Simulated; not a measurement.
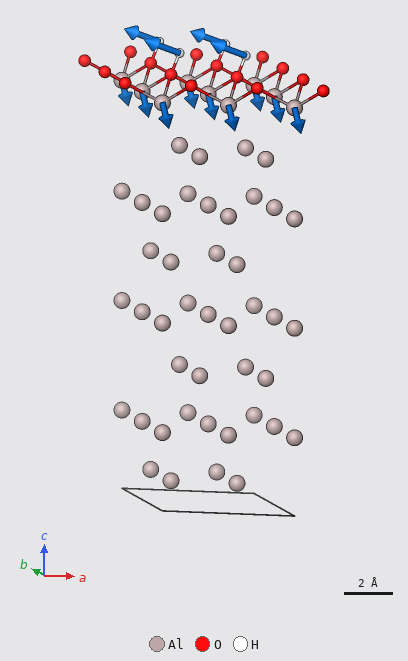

A constrained relaxation of a slab of composition Al8HO (cut from the P6_3/mmc phase). The starting structure is drawn; blue arrows show the displacements, magnified 5 times.

The picture is a ball-and-stick view of the 2 × 2 repeat of the cell, outlined in the plane, without the vacuum, seen from a free direction.

Case: OH put at a hollow Al-Al-Al site. The slab is the (0 0 1) face of Al with OH on it. 4 atoms are held fixed.

Theory: DFT PBEsol, scalar-relativistic, plane waves, PAW. Settings: plane-wave cutoff 420 eV; k-point mesh 12 × 12 × 1; occupations gaussian; smearing width 0.1 eV; no spin polarisation; dipole correction; atoms relaxed in a fixed cell; force threshold 0.03 eV/Å; at most 70 steps.

Atoms of which element are displaced furthest, and by how much?

Hydrogen: up to 0.36 Å, against 0.24 Å for aluminium.

Describe the change and its energy.

The atom that moves furthest is the H atom (0.36 Å at 67° to the normal (+c side)). By element the largest moves are H 0.36 Å, Al 0.24 Å, O 0.07 Å. The cell stays as it was. Near-neighbour distances that change, for instance: Al–O 1.878 → 2.014 Å, H–O 0.967 → 0.998 Å. Among the angles between lasting bonds that change: Al–O–H 95.2° → 125.5°, O–Al–O 98.1° → 89.6°, Al–O–Al 98.1° → 89.6°. The energy falls by 0.705 eV per cell of the calculation in 4 accepted moves (5 points after the start). The largest force component left free by the constraints goes from 4.1 to 0.014 eV/Å. 1 step only repeated the SCF at the same geometry. Cost: 3.2 min on 2 threads of Intel(R) Xeon(R) Processor @ 2.70GHz, with other jobs on the host, peak memory 0.77 GiB.

Limits of the set-up: the cell has an odd number of electrons but was run without spin polarisation; the periodic images lie only 2.8 Å apart, so the values are limited by the cell's size.
